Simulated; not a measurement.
Start from this file.

```
Si Mo
1.0
     3.28382    0.00000    0.00000
     0.00000    3.28382    0.00000
     0.00000    0.00000    8.00845
Si Mo
4 2
Cartesian
  0.0000 0.0000 2.6917
  1.6419 1.6419 1.3125
  1.6419 1.6419 6.6959
  0.0000 0.0000 5.3168
  0.0000 0.0000 0.0000
  1.6419 1.6419 4.0042
```

Give a crystallographic description of this input.

Answer. This is Si$_{2}$Mo. Space group I4/mmm (No. 139), lattice body-centred tetragonal. With Z = 2, the cell contains 4 Si, 2 Mo. The neighbours of Mo are ten Si at 2.67 to 2.69 Å. Some metal-metal contacts may not be counted. The bonds build a three-dimensional framework.

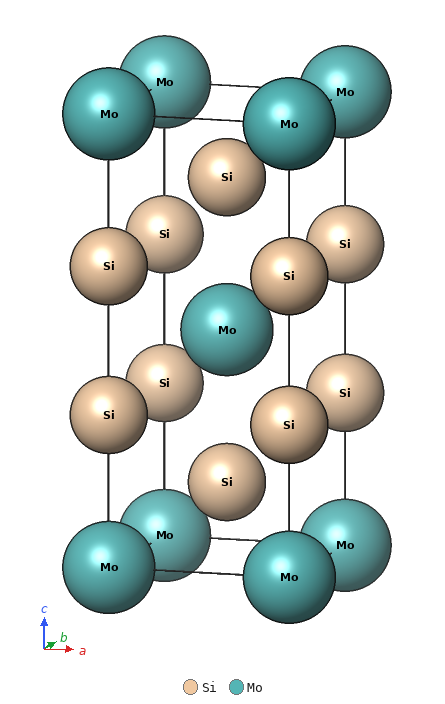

A spheres-only rendering, viewed slightly off an axis. The conventional unit cell is outlined; an atom on or near a face, edge or corner is repeated at each equivalent position. Colours: silicon light orange, molybdenum teal.

The structure comes from a structure based on an entry of the Crystallography Open Database. It was relaxed at fixed volume with DFT PBE, scalar-relativistic, plane waves, PAW.

At this level of theory the cell isn't at rest (stretched, at -10 GPa), so its distances can differ from those at equilibrium, the more so the softer the solid.

A run of the PBE fixed-volume relaxation behind this (3 atoms in its input) took 1.7 min (wall time) on one thread of AMD EPYC (Zen 3), with a peak memory of 0.61 GiB. The command was `dft run input.yaml --threads 1 --pin off --max-ram 2560MiB --backend cpu --events-out ev --progress --plain --runs-dir out`. The host was shared, and the program was a development build.
